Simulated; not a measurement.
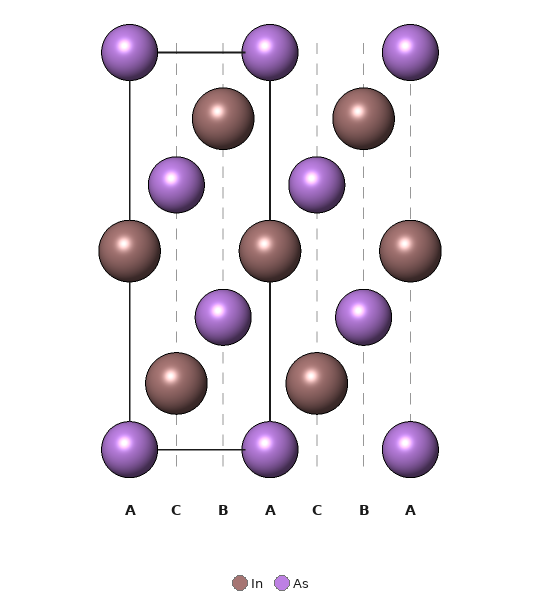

Projection along an edge of the hexagonal mesh, stacking direction [111] upwards. The dashed lines mark the three columns A (0, 0), B (1/3, 2/3) and C (2/3, 1/3). The box is the hexagonal cell of the face-centred cubic lattice. The sequence starts with the first layer at or above the cell's origin.

The compound is InAs, taken as the geometry relaxed with DFT r2SCAN, scalar-relativistic, plane waves, PAW; the starting structure was generated, so it need not be a known form of this composition.

> Read off the stacking sequence over one period.

As(A) – In(C) – As(B) – In(A) – As(C) – In(B) (six layers in 9.84 Å).

> How are the As layers alone stacked?

As layers alone: ABC, the cubic close-packed type.

> Which positions between or in the As layers do the other atoms fill?

In: three octahedral sites (per hexagonal cell).

Run time: the r2SCAN cell relaxation behind this (2 atoms in its input) took 3.9 min on one thread (processor not recorded). The program was a development build.
